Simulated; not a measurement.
# Calculations on B2Ru

Part 1: Relaxation

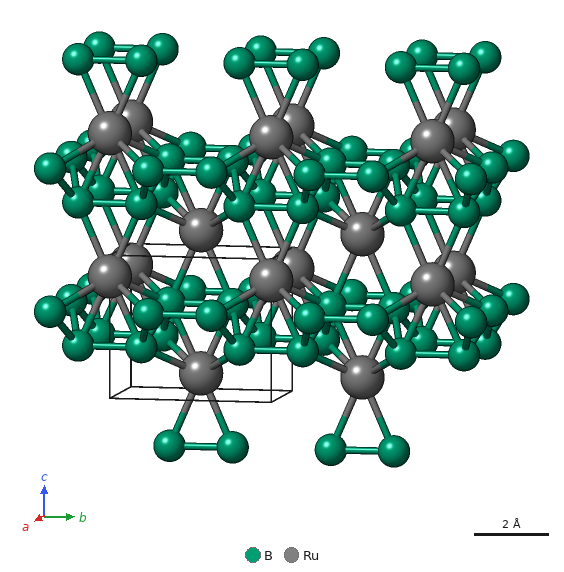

A crystal of B₂Ru (set up in Pmmn), before the relaxation. The picture is a ball-and-stick view of the cell of the calculation, repeated 1 × 2 × 2 with one cell outlined, seen slightly off an axis.

Case: relaxed at 40 GPa.

These are results of DFT PBEsol, scalar-relativistic, plane waves, PAW, not measurements.

The input:
```yaml
crystal:
  lattice:
    - [2.7356224859, 0.0, 0.0]
    - [0.0, 4.4614355805, 0.0]
    - [0.0, 0.0, 3.898138454]
  atoms:
    - { symbol: B, position: [0.0, 0.8045542659, 0.3632735991] }
    - { symbol: B, position: [0.0, 0.1954457341, 0.3632735991] }
    - { symbol: B, position: [0.5, 0.3045542659, 0.6367264009] }
    - { symbol: B, position: [0.5, 0.6954457341, 0.6367264009] }
    - { symbol: Ru, position: [0.0, 0.0, 0.852045942] }
    - { symbol: Ru, position: [0.5, 0.5, 0.147954058] }
basis:
  ecutwfc: 420
kpoints:
  mp_grid: { grid: [12, 8, 10] }
hamiltonian:
  xc: pbesol
scf:
  occupations: { method: gaussian, width: 0.1 }
output:
  forces: true
  stress: true
  eigenvalues: true
relax:
  adjacent_minimum: "off"
  f_tol: 0.008
  max_steps: 50
  cell: { stress_tol: 0.08, p_target: 40.0 }
```

Launched with:
```bash
dft run input.yaml --threads 1 --pin off --max-ram 2560MiB --backend cpu --events-out ev --progress --plain --runs-dir out
```

Where does the relaxation end?

Over 4 accepted moves (5 points after the start) the energy falls by 5.5 meV per atom. With the target pressure of 40 GPa, the enthalpy E + pV changes by −1.5 meV per atom. The largest force component goes from 0.46 to 0.0013 eV/Å. Pressure: 42.12 GPa at the start and 40.01 GPa at the end. At 1 point the geometry stayed and the basis and grid were re-selected for the new cell (energy shift of less than 0.05 meV per atom at most each time). The largest moves relative to the cell, 0.010 Å, are those of Ru5 and Ru6. Ru5 goes along +c. Largest moves by element: Ru 0.010 Å, B 0.004 Å. The drawn cell changes as follows: a 2.736 → 2.726 Å (−0.4 %), b 4.461 → 4.467 Å (+0.1 %), c 3.898 → 3.915 Å (+0.4 %); the volume changes by +0.2 %. Among the contacts that change: B1–Ru5 2.095 → 2.108 Å, Ru5–Ru5 2.736 → 2.726 Å, Ru5–Ru6 2.860 → 2.853 Å. The space group stays Pmmn (No. 59).

Part 2: Relaxation

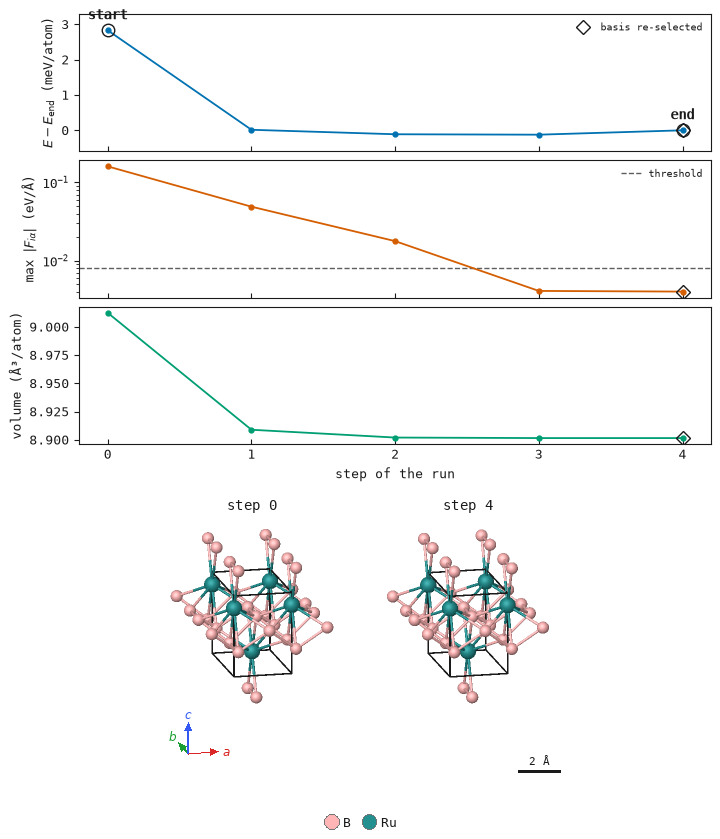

First and last geometry of a relaxation of crystalline B2Ru (set up in Pmmn), with the history of the run. Style: ball-and-stick. Shown: the cell of the calculation, slightly off an axis.

Case: relaxed at -2 GPa.

Method: DFT PBEsol, scalar-relativistic, plane waves, PAW.

Input
```yaml
crystal:
  lattice:
    - [2.8705420174, 0.0, 0.0]
    - [0.0, 4.6526363114, 0.0]
    - [0.0, 0.0, 4.0488122139]
  atoms:
    - { symbol: B, position: [0.0, 0.8036906126, 0.362599458] }
    - { symbol: B, position: [0.0, 0.1963093874, 0.362599458] }
    - { symbol: B, position: [0.5, 0.3036906126, 0.637400542] }
    - { symbol: B, position: [0.5, 0.6963093874, 0.637400542] }
    - { symbol: Ru, position: [0.0, 0.0, 0.8487536218] }
    - { symbol: Ru, position: [0.5, 0.5, 0.1512463782] }
basis:
  ecutwfc: 420
kpoints:
  mp_grid: { grid: [12, 8, 10] }
hamiltonian:
  xc: pbesol
scf:
  occupations: { method: gaussian, width: 0.1 }
output:
  forces: true
  stress: true
  eigenvalues: true
relax:
  adjacent_minimum: "off"
  f_tol: 0.008
  max_steps: 50
  cell: { stress_tol: 0.08, p_target: -2.0 }
```

Run as
```bash
dft run input.yaml --threads 1 --pin off --max-ram 2560MiB --backend cpu --events-out ev --progress --plain --runs-dir out
```

Q: What do the curves and the structures tell?

A: It converged. No atom moves by more than 0.005 Å relative to the cell. The drawn cell changes as follows: a 2.871 → 2.860 Å (−0.4 %), b 4.653 → 4.633 Å (−0.4 %), c 4.049 → 4.030 Å (−0.5 %); the volume changes by −1.2 %. Some distances before and after: B1–Ru5 2.170 → 2.159 Å, Ru5–Ru5 2.871 → 2.860 Å, B1–Ru6 2.188 → 2.178 Å, B1–Ru5 (another image) 2.272 → 2.263 Å. The space group stays Pmmn (No. 59). The energy falls by 2.8 meV per atom in 3 accepted moves (4 points after the start). With the target pressure of -2 GPa, the enthalpy E + pV changes by −1.4 meV per atom. The largest force component goes from 0.16 to 0.004 eV/Å. Pressure: −5.91 GPa at the start and −2.01 GPa at the end. At 1 point the geometry stayed and the basis and grid were re-selected for the new cell (energy shift of 0.1 meV per atom at most each time). Cost: 100 s on 1 thread of Arm Neoverse V1, on a shared host, peak memory 0.51 GiB.

| step | E − E(0), meV/atom | largest force component, eV/Å | pressure, GPa | volume, Å³/atom | note |
| --- | --- | --- | --- | --- | --- |
| 0 | 0.00 | 0.1603 | -5.91 | 9.012 |  |
| 1 | -2.81 | 0.0490 | -2.30 | 8.909 |  |
| 2 | -2.94 | 0.0178 | -2.03 | 8.902 |  |
| 3 | -2.95 | 0.0041 | -2.00 | 8.902 |  |
| 4 | -2.83 | 0.0040 | -2.01 | 8.902 | same geometry, new basis |

Part 3: A change

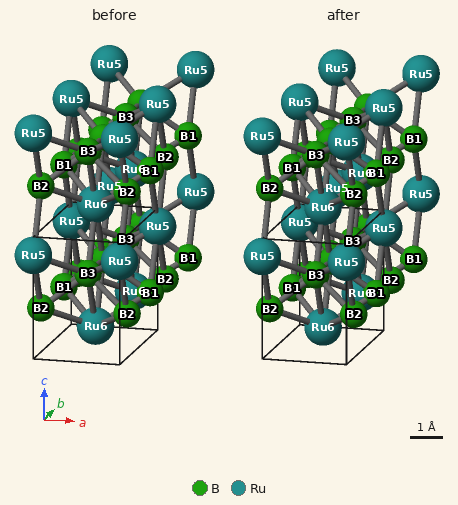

Left: crystalline B2Ru (set up in Pmmn). Right: the same structure after one change, at the same scale. A ball-and-stick model of the cell of the calculation, repeated 1 × 2 × 2 with one cell outlined, seen slightly off an axis.

Computed with DFT PBEsol, scalar-relativistic, plane waves, PAW. (plane-wave cutoff 420 eV; k-point mesh 12 × 8 × 10; occupations gaussian; smearing width 0.1 eV; no spin polarisation)

The crystal is put under a hydrostatic pressure of 20 GPa. Cell and atoms are relaxed at that pressure.

**And its effect?**

The volume changes by −5.7 %, with a 2.852 → 2.782 Å (−2.5 %), b 4.623 → 4.536 Å (−1.9 %), c 4.023 → 3.964 Å (−1.5 %). The largest moves relative to the cell, 0.013 Å, are those of Ru atoms. By element the largest moves are Ru 0.013 Å, B 0.005 Å. Among the bonded contacts that change: B–Ru 2.258 → 2.212 Å, B–B 1.815 → 1.773 Å, B–B 1.872 → 1.831 Å, B–Ru 2.174 → 2.138 Å. The space group stays Pmmn (No. 59). It costs 30.0 meV per atom. The pressure goes from 0.0 to 20.0 GPa.

Part 4: Series

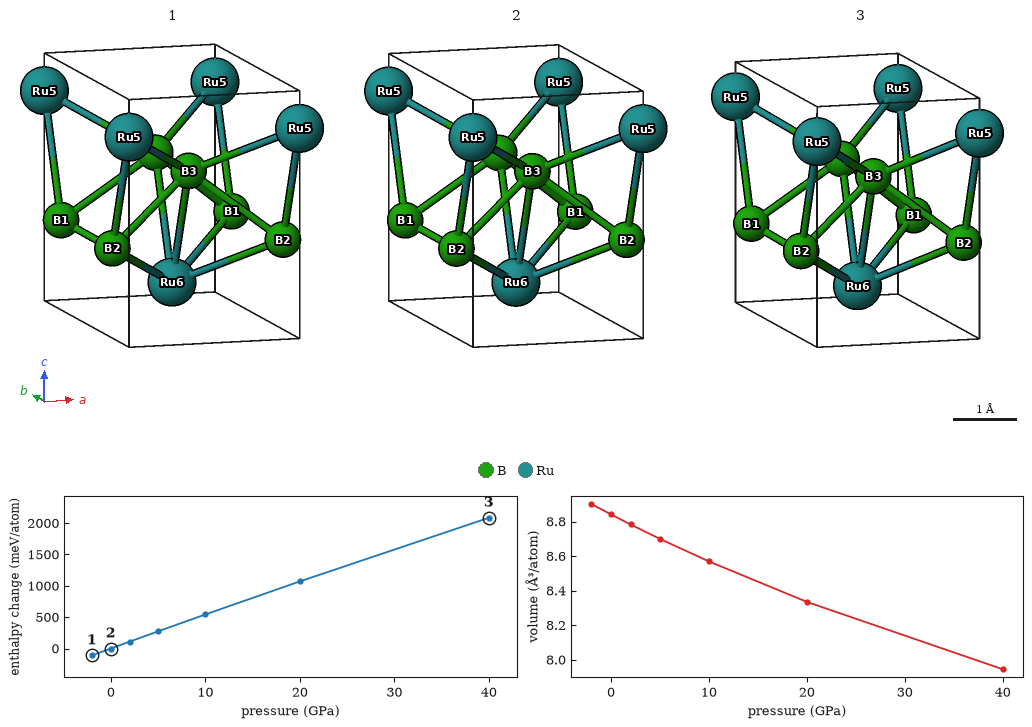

Members of a series of calculations on crystalline B2Ru (set up in Pmmn), marked on the first curve. Style: ball-and-stick. Shown: the cell of the calculation, slightly off an axis.

Method: DFT PBEsol, scalar-relativistic, plane waves, PAW. Set-up: plane-wave cutoff 420 eV; k-point mesh 12 × 8 × 10; occupations gaussian; smearing width 0.1 eV; no spin polarisation.

**Describe the series.**

The structure is relaxed at several pressures. 1 (pressure −2.0 GPa): enthalpy change −111 meV/atom, volume 8.90 Å³ per atom. 2 (pressure 0.0 GPa): enthalpy change 0.0 meV/atom, volume 8.84 Å³ per atom. 3 (pressure 40.0 GPa): enthalpy change 2086 meV/atom, volume 7.95 Å³ per atom. The rest compares 1 with 3. The drawn cell changes as follows: a 2.860 → 2.726 Å (−4.7 %), b 4.633 → 4.467 Å (−3.6 %), c 4.030 → 3.915 Å (−2.8 %); the volume changes by −10.7 %. Some distances before and after: B–Ru 2.263 → 2.176 Å, B–B 1.820 → 1.740 Å, B–B 1.876 → 1.798 Å.
